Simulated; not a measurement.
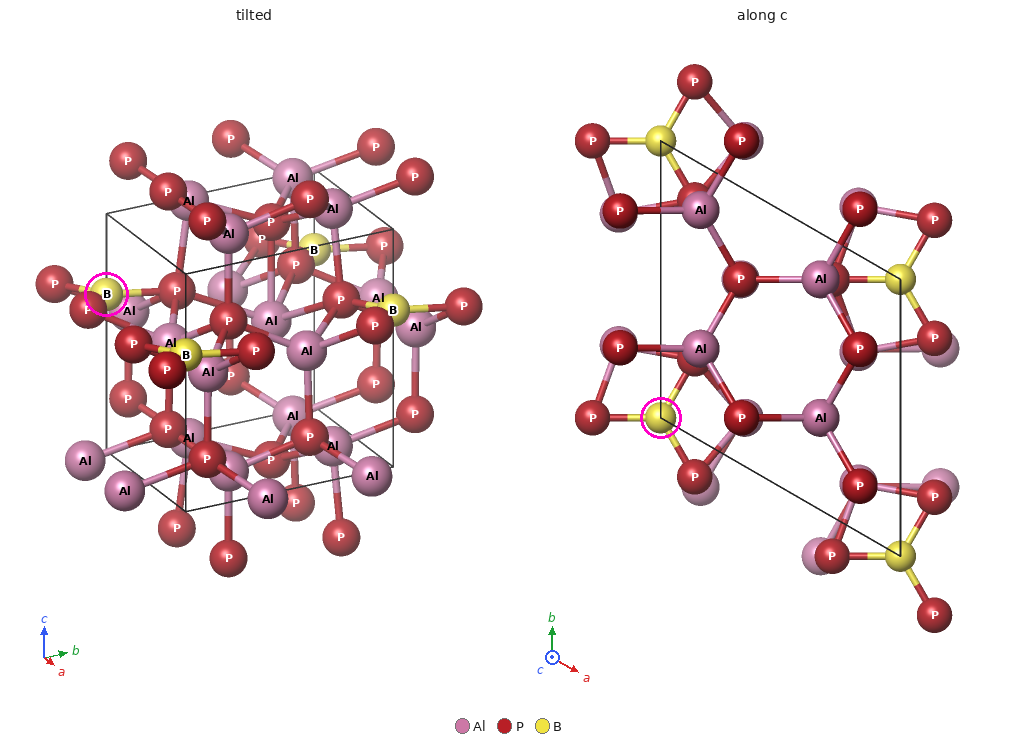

View slightly off an axis and along the c axis, drawn as a ball-and-stick model. Atoms at the boundary of the conventional unit cell (the box) are drawn once for each face, edge or corner they touch. Periodic images bonded to atoms of the box are shown as well.

Cell constants: a = 7.78 Å, b = 7.78 Å, c = 6.38 Å, α = 90.00°, β = 90.00°, γ = 120.00°.

Bonds shown: Al–P up to 2.96 Å, B–P up to 2.22 Å (cut-off distances).

The composition is Al8BP8.

Determine the space group.

Answer. P3m1 (No. 156).

Identify the circled atom and its coordination.

Answer. It is the only boron atom in the cell, bonded to three P in a trigonal planar arrangement at about 1.9 Å.

What is the coordination of Al?

Answer. Each Al has four P at about 2.3 to 2.7 Å.

In how many dimensions do the bonds extend?

Answer. The bonds build a three-dimensional framework.

What coordination do the elements have?

Answer. The sticks give these coordination numbers: P 4 to 5 (mean 4.4).

The model was built from a structure listed in the Materials Project, repeated into a supercell with a point defect put in. The atoms were relaxed in a fixed cell with DFT PBE, scalar-relativistic, plane waves, PAW.

Run time: the PBE relaxation behind this (17 atoms in its input) took 67 s on 4 threads of Intel Xeon at 2.5 GHz (Skylake/Cascade Lake), with a peak memory of 0.52 GiB. The command was `dft run input.yaml --threads 4 --pin off --max-ram 10240MiB --backend cpu --events-out ev --progress --plain --runs-dir out`. The host was shared with other jobs. The program was a development build.
